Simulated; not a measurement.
ZrS2 (slab)

Input

```
crystal:
  lattice:
    - [3.721120485, 0.0, 0.0]
    - [-1.8605602425, 3.1593969319, 0.0]
    - [0.0, 0.0, 31.8428175488]
  atoms:
    - { symbol: S, position: [0.6666666667, 0.3333333333, 0.4541869491] }
    - { symbol: Zr, position: [0.0, 0.0, 0.5] }
    - { symbol: S, position: [0.3333333333, 0.6666666667, 0.5458130509] }
  periodic: [true, true, false]
basis:
  ecutwfc: 420
kpoints:
  mp_grid: { grid: [12, 12, 1] }
  band_path:
    path:
      - [0, 0, 0]
      - [0.5, 0, 0]
      - [0.3333333333333, 0.3333333333333, 0]
      - [0, 0, 0]
    npoints: 8
hamiltonian:
  xc: pbe
  dispersion: d3bj
scf:
  occupations: { method: gaussian, width: 0.02 }
output:
  forces: true
  stress: true
  eigenvalues: true
  write_density: true
  write_potential: true
  elf: true
  volumetric_format: npy
relax:
  adjacent_minimum: "off"
  f_tol: 0.01
  max_steps: 40
```

Command:

```sh
dft run input.yaml --threads 1 --pin off --max-ram 2560MiB --backend cpu --events-out ev --progress --plain --runs-dir out
```

The fields are those of the relaxed geometry.

Changed on purpose from its base cell (strain along x +0.020, atoms relaxed).

The calculation used an electronic-structure code, DFT PBE+D3(BJ), scalar-relativistic, plane waves, PAW.

The density is the valence pseudo-density of a PAW calculation; it isn't the true density close to the nuclei.

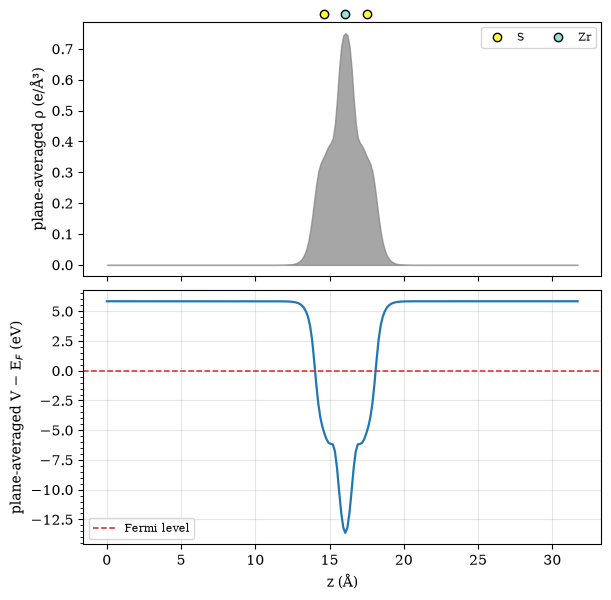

Figure 1. Plane average of the electrostatic potential (local pseudopotential plus Hartree) felt by an electron and of the valence electron density across the slab. Circles mark the heights of the atoms.

Question: How far above the Fermi level of the calculation is the vacuum level?

Answer: 5.8 eV. The slab has a gap, so where the Fermi level lies in it, or at its edge, is a convention, and this isn't a work function in the metallic sense.

Question: How thick is the slab, and how wide the vacuum?

Answer: The outermost nuclei are 2.9 Å apart, in 3 atomic planes; the rest of the cell's height, 29.0 Å, is vacuum.

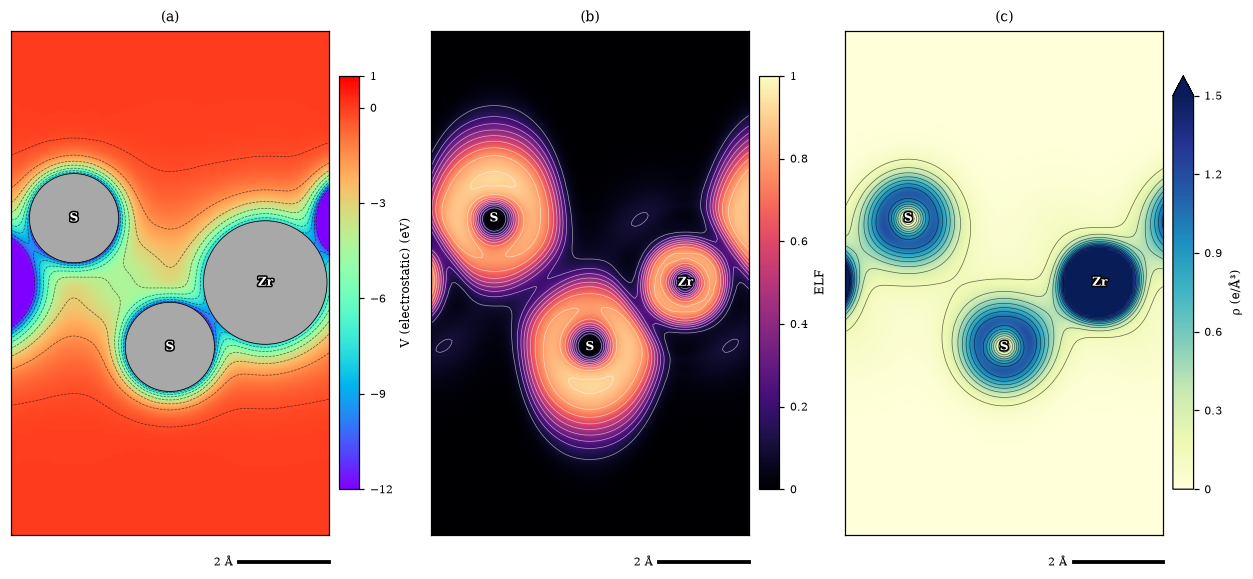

Figure 2. (a) electrostatic potential (local pseudopotential plus Hartree) felt by an electron; (b) ELF; (c) valence electron density on the (110) plane of the calculation cell, a cut from vacuum to vacuum. Grey discs cover the atomic cores in the potential map.

Question: Read the bonding off the picture.

Answer: Atoms in the plane: S and Zr.
Zr–S (2.57 Å): the density is about 0.43 e/Å³ at the midpoint; the ELF peaks at about 0.85 in the valence shell of S, 0.8 Å from its nucleus, and is about 0.40 at the midpoint.
The density dies away to nearly zero in the vacuum.
The features right at Zr lie inside the PAW spheres, where the map follows smoothed inner orbitals and isn't to be read closely.
Outside the cores the potential energy rises away from the atoms and is highest in the vacuum; its zero is arbitrary.

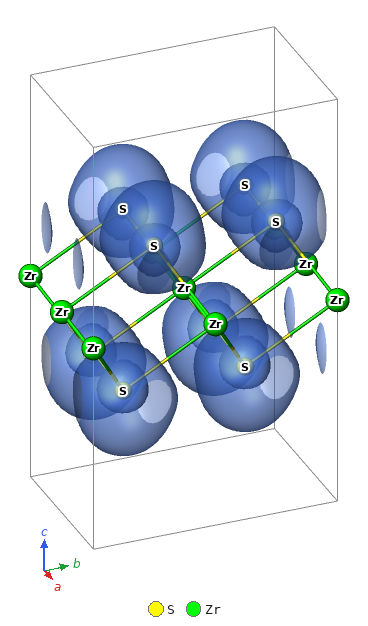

Figure 3. Isosurface of the ELF at 0.75 (blue), seen slightly off an axis. Only the valence region is drawn (cores and ρ < 0.01 e/Å³ removed). Sticks mark near contacts.

Question: Identify the bonds, lone pairs and shells in this picture.

Answer: The ELF exceeds this value in two regions wrapped around S (the valence shell of each), counted in one cell of 3 atoms. Counts are for one cell; the picture repeats the cell along the surface. Along the contacts the grid gives the following. Zr–S (2.56 Å): the ELF peaks at about 0.85 in the valence shell of S, 0.8 Å from its nucleus, and is about 0.40 at the midpoint.

Run time: the PBE+D3(BJ) relaxation behind this (3 atoms in its input) took 68 s of wall time on one thread of Arm Neoverse V1, with a peak memory of 0.62 GiB. The host was shared, and the program was a development build.
